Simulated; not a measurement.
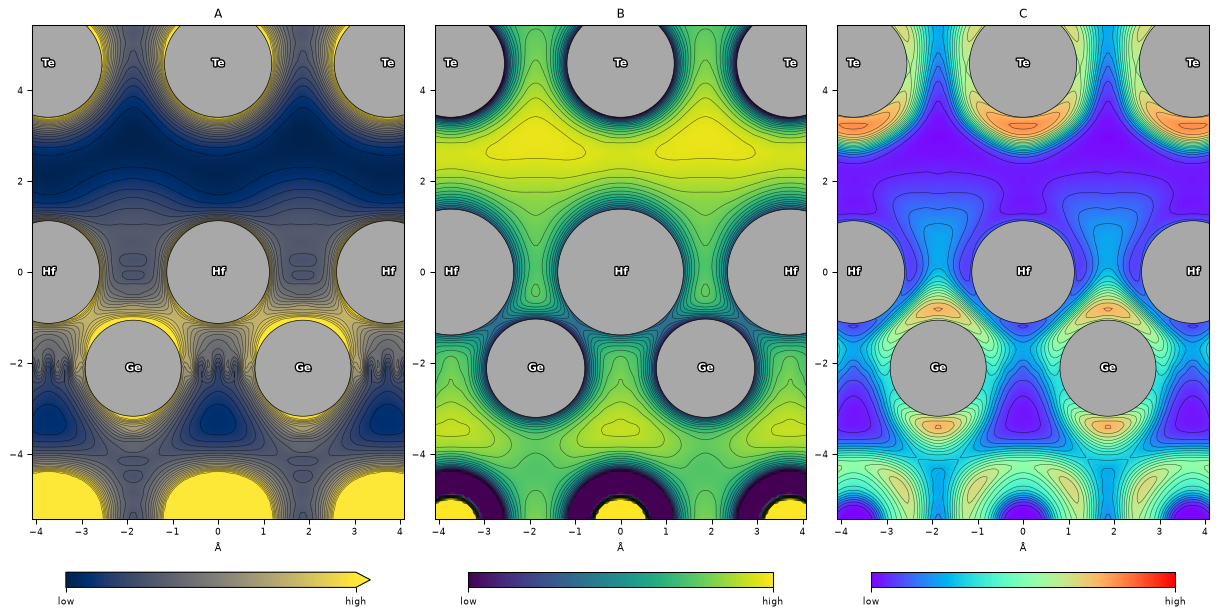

HfGeTe: 3 fields on the (100) plane of the conventional cell, with unlabelled colour scales. Grey discs cover the atomic cores.

Space group P4/nmm; a structure from a database of computed crystals, not necessarily the ambient phase.

Computed with DFT, r2SCAN, PAW with the program's default frozen-core files, scalar-relativistic.

```
Hf Ge Te
1.0
     3.73305    0.00000    0.00000
     0.00000    3.73305    0.00000
     0.00000    0.00000   10.14498
Hf Ge Te
2 2 2
Cartesian
  0.0000 1.8665 8.0307
  1.8665 0.0000 2.1143
  0.0000 0.0000 0.0000
  1.8665 1.8665 0.0000
  1.8665 0.0000 6.6977
  0.0000 1.8665 3.4473
```

Q: Which field does each panel show? The fields are: electron localisation function, electrostatic potential energy of an electron and valence pseudo-density.

A: Panel A: valence pseudo-density. Panel B: electrostatic potential energy of an electron (low next to the atoms, rising into the space between them). Panel C: electron localisation function. From the grid: Hf–Ge (2.82 Å): ρ at the midpoint is about 0.3 e/Å³; the ELF peaks at about 0.65 in the valence shell of Ge, 1.2 Å from its nucleus, and is about 0.45 at the midpoint.

Run time: the run behind this (6 atoms in its input) took 92 s of wall time on 2 threads of Arm Neoverse V1, with a peak memory of 1.3 GiB. Command: `dft run input.yaml --threads 2 --pin off --max-ram 6144MiB --backend cpu --events-out ev --progress --plain --runs-dir out`. The host was shared with other jobs. The program was a development build.
